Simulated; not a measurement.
# MoPt: one change and its effect

System: MoPt (2 atoms in the cell).
Method of run 1: Kohn-Sham DFT of a periodic cell, PBEsol, JTH PAW, no spin polarisation (unnamed code).

The structure derives from a Materials Project entry. Text and figures count atoms from 1; the logs count them from 0 in places.

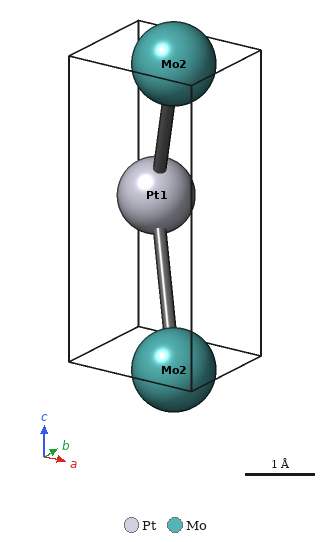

The structure as given in the input (ball-and-stick view of the cell of the calculation, seen slightly off an axis; atoms are numbered from 1 in the order of the input). Near neighbours in the crystal (not all of them lie inside the picture): Pt has 6 Mo at 2.79 Å and 6 Pt at 2.82 Å; Mo has 6 Mo at 2.82 Å and 6 Pt at 2.79 Å.

**Input, run 1**
```yaml
crystal:
  lattice:
    - [2.8214747274, 0.0, 0.0]
    - [-1.4107373637, 2.44346879, 0.0]
    - [0.0, 0.0, 4.527088]
  atoms:
    - { symbol: Pt, position: [0.3333333333, 0.6666666667, 0.5] }
    - { symbol: Mo, position: [0.6666666667, 0.3333333333, 0.0] }
hamiltonian:
  xc: pbesol
  pseudopotentials: { kind: paw, source: jth, xc_functional: pbe }
kpoints:
  mp_grid: { grid: [11, 11, 6] }
scf:
  occupations: { method: fermi_dirac, width: 0.05 }
output:
  forces: true
  stress: true
  eigenvalues: true
```

Launched with:
```bash
dft run input.yaml --threads 2 --pin off --max-ram 5632MiB --backend cpu --events-out ev --progress --plain --runs-dir out
```

Hardware: 2 threads of Arm Neoverse V2, 24 GiB of memory available, shared host.

**Output, shortened to warnings, some set-up lines, iterations and results (run 1)**
```
Warning: [file] the checks of this Pt dataset prove no rule for summing its radial tables, as where they were carried onto another mesh than they were made on, and Gregory's rule is taken, under which a leading mesh point left out moves its sums only by what lay on the interval it spanned. That does not make them correct, and they differ from Quantum ESPRESSO's on this file; a re-export a …
Warning: [file] the checks of this Mo dataset prove no rule for summing its radial tables, as where they were carried onto another mesh than they were made on, and Gregory's rule is taken, under which a leading mesh point left out moves its sums only by what lay on the interval it spanned. That does not make them correct, and they differ from Quantum ESPRESSO's on this file; a re-export a …
Basis set: ecut = 1800 eV, 5395 PW (Γ), exchange–correlation on 80×80×128 points (8 copies of the dense FFT grid, shifted against one another)
Symmetry: 12 space group operations
k-points: 64 of 726 (time reversal used)
Initial density: superposition of atomic densities (chi_scale 0.1, normalization cell, long waves kept (reshape's long-wave potential 0.00 eV rms))
[...]
SCF iter   1: F=—  HF=-14924.373138 eV  |F-HF|=—  |Δ(HF+E_count)|=         —  Δρ=1.27e-1  dr2=8.24e0  ethr=3.10e-3  ⟨swp⟩=8.2  Hψ=7885  notcnv=0
SCF iter   2: F=—  HF=-14923.347226 eV  |F-HF|=—  |Δ(HF+E_count)|=    1.03e0  Δρ=7.73e-2  dr2=3.46e0  ethr=3.10e-3  ⟨swp⟩=2.7  Hψ=2292  notcnv=0
SCF iter   3: F=—  HF=-14922.728100 eV  |F-HF|=—  |Δ(HF+E_count)|=   6.19e-1  Δρ=9.80e-3  dr2=2.95e-2  ethr=3.10e-3  ⟨swp⟩=2.0  Hψ=1922  notcnv=0
SCF iter   4: F=—  HF=-14922.725919 eV  |F-HF|=—  |Δ(HF+E_count)|=   2.18e-3  Δρ=3.97e-3  dr2=1.19e-2  ethr=1.23e-4  ⟨swp⟩=2.0  Hψ=2270  notcnv=0
SCF iter   5: F=—  HF=-14922.722678 eV  |F-HF|=—  |Δ(HF+E_count)|=   3.24e-3  Δρ=8.70e-4  dr2=6.20e-4  ethr=4.96e-5  ⟨swp⟩=2.6  Hψ=1587  notcnv=0
SCF iter   6: F=—  HF=-14922.722619 eV  |F-HF|=—  |Δ(HF+E_count)|=   5.90e-5  Δρ=3.03e-4  dr2=4.28e-5  ethr=2.59e-6  ⟨swp⟩=1.2  Hψ=1113  notcnv=0
SCF iter   7: F=—  HF=-14922.722647 eV  |F-HF|=—  |Δ(HF+E_count)|=   2.78e-5  Δρ=4.85e-5  dr2=1.49e-6  ethr=1.79e-7  ⟨swp⟩=2.4  Hψ=1753  notcnv=0
SCF iter   8: F=-14922.722647 eV  HF=-14922.722647 eV  |F-HF|=5.52e-8  |Δ(HF+E_count)|=   5.53e-8  Δρ=1.16e-5  dr2=5.53e-8  ethr=4.17e-10  ⟨swp⟩=5.8  Hψ=6047  notcnv=0
SCF 1 converged in 8 iterations: F = -14922.722647 eV  dr2 = 5.53e-8
SCF converged after 8 iterations
Free energy (F): -14922.722647 eV
Harris-Foulkes:  -14922.722647 eV  (|F-HF|=5.52e-8)
Internal energy: -14922.711665 eV  (E = F + TS)
E sigma→0 (E₀):  -14922.717156 eV
Entropy (-TS):   -0.010983 eV (-5.491 meV/atom)
Fermi energy:    18.997369 eV
--- Per-component energies (eV) ---
  E_band       = 65.797878
  E_kinetic    = 475.260330
  E_local      = -1151.684874  (includes V_loc(G=0)·N_el)
  E_nonlocal   = 652.065481
  E_hartree    = 366.807783
  E_xc         = -182.539831
  E_vxc        = -227.430574  (∫ρ·V_xc dr)
  E_paw        = -12660.196593  (= ΣΔE_a)
  E_vpaw       = -416.032365  (= ΣTr[D̂ρ^β])
  E_aug_tail   = 0.000026  (compensation charges beyond the density's cutoff)
  E_ewald      = -2422.632805
  E_core_change = 0.208818  (= ΣΔE_core)
  E_smearing   = -0.010983  (= −TS)
  E_closure    = 0.000000  (closes the sum)
  Σ components = -14922.722647   (vs F -14922.722647, Δ=0.00e0)
--- Forces (eV/Å), atoms counted from 1 ---
  atom   1  Pt    -0.00000000     0.00000000     0.00000000
  atom   2  Mo     0.00000000    -0.00000000     0.00000000
  max |Σ_I F_I| component: 1.85e-17 eV/Å
--- Stress (GPa, compression-positive) ---
      -10.519080       0.000000       0.000000
        0.000000     -10.519080       0.000000
        0.000000       0.000000      -9.849914
  P = ⅓ Tr σ = -10.2960 GPa (-102.960 kbar)
```

Run 2 used a changed input.

**The two runs side by side**

```csv
quantity,run 1,run 2
outcome,converged,converged
free energy per atom (eV),−7461.3613,−8640.8128
"energy per atom, smearing taken to zero (eV)",−7461.3586,−8640.8101
gap on the mesh (eV),0.00,0.00
pressure (GPa),−10.30,−10.89
largest force (eV/Å),0.000,0.000
SCF iterations,8,6
irreducible k-points,64,64
plane waves at Γ,5395,615
wall time (shared host),12 s,1.8 s
```

What was changed in the input?

The change (lines with − go, lines with + come):
```diff
-  pseudopotentials: { kind: paw, source: jth, xc_functional: pbe }
+  pseudopotentials: { kind: paw }
```

The total energies belong to different models, so their difference says nothing on which is more stable or more accurate. The pressure goes from −10.30 to −10.89 GPa. The SCF takes 6 iterations against 8. The default cutoff goes from 1800 to 420 eV with the change. The plane waves at Γ go from 5395 to 615. The two runs start from different initial densities, which also moves the count.

**Output, shortened to warnings, some set-up lines, iterations and results (run 2)**
```
Basis set: ecut = 420 eV, 615 PW (Γ), exchange–correlation on 40×40×64 points (8 copies of the dense FFT grid, shifted against one another)
Symmetry: 12 space group operations
k-points: 64 of 726 (time reversal used)
Initial density: superposition of atomic densities (neutral atoms: chi_scale 0, normalization atom), corrected by the library's trained network
[...]
SCF iter   1: F=—  HF=-17281.629616 eV  |F-HF|=—  |Δ(HF+E_count)|=         —  Δρ=1.13e-2  dr2=2.77e-2  ethr=1.77e-3  ⟨swp⟩=5.0  Hψ=5169  notcnv=0
SCF iter   2: F=—  HF=-17281.628121 eV  |F-HF|=—  |Δ(HF+E_count)|=   1.50e-3  Δρ=6.70e-3  dr2=1.67e-2  ethr=8.67e-5  ⟨swp⟩=1.2  Hψ=1847  notcnv=0
SCF iter   3: F=—  HF=-17281.625653 eV  |F-HF|=—  |Δ(HF+E_count)|=   2.47e-3  Δρ=6.70e-4  dr2=9.55e-5  ethr=5.21e-5  ⟨swp⟩=2.4  Hψ=1748  notcnv=0
SCF iter   4: F=—  HF=-17281.625653 eV  |F-HF|=—  |Δ(HF+E_count)|=   5.42e-7  Δρ=1.56e-4  dr2=1.27e-5  ethr=2.98e-7  ⟨swp⟩=2.5  Hψ=2094  notcnv=0
SCF iter   5: F=—  HF=-17281.625651 eV  |F-HF|=—  |Δ(HF+E_count)|=   1.46e-6  Δρ=3.07e-5  dr2=1.98e-7  ethr=3.98e-8  ⟨swp⟩=2.3  Hψ=1987  notcnv=0
SCF iter   6: F=-17281.625651 eV  HF=-17281.625651 eV  |F-HF|=1.79e-9  |Δ(HF+E_count)|=   3.56e-8  Δρ=4.76e-6  dr2=3.81e-9  ethr=3.13e-10  ⟨swp⟩=4.5  Hψ=4648  notcnv=0
SCF 1 converged in 6 iterations: F = -17281.625651 eV  dr2 = 3.81e-9
SCF converged after 6 iterations
Free energy (F): -17281.625651 eV
Harris-Foulkes:  -17281.625651 eV  (|F-HF|=1.79e-9)
Internal energy: -17281.614632 eV  (E = F + TS)
E sigma→0 (E₀):  -17281.620141 eV
Entropy (-TS):   -0.011020 eV (-5.510 meV/atom)
Fermi energy:    21.811576 eV
--- Per-component energies (eV) ---
  E_band       = -208.985004
  E_kinetic    = 1076.839789
  E_local      = -2367.062359  (includes V_loc(G=0)·N_el)
  E_nonlocal   = 345.979234
  E_hartree    = 850.713888
  E_xc         = -442.564592
  E_vxc        = -530.642385  (∫ρ·V_xc dr)
  E_paw        = -12459.525635  (= ΣΔE_a)
  E_vpaw       = -435.527468  (= ΣTr[D̂ρ^β])
  E_aug_tail   = 0.000231  (compensation charges beyond the density's cutoff)
  E_ewald      = -4286.491468
  E_core_change = 0.496281  (= ΣΔE_core)
  E_smearing   = -0.011020  (= −TS)
  E_closure    = -0.000000  (closes the sum)
  Σ components = -17281.625651   (vs F -17281.625651, Δ=0.00e0)
--- Forces (eV/Å), atoms counted from 1 ---
  atom   1  Pt    -0.00000000     0.00000000     0.00000000
  atom   2  Mo     0.00000000    -0.00000000     0.00000000
  max |Σ_I F_I| component: 9.25e-18 eV/Å
--- Stress (GPa, compression-positive) ---
      -11.143486      -0.000000       0.000000
        0.000000     -11.143486       0.000000
        0.000000       0.000000     -10.374840
  P = ⅓ Tr σ = -10.8873 GPa (-108.873 kbar)
```

For both runs: Spin–orbit coupling is left out, which matters for Pt. For run 1: The cell is under a tension of 10.3 GPa at this level, so it is not at its volume of zero pressure. For run 2: The cell is under a tension of 10.9 GPa at this level, so it is not at its volume of zero pressure.
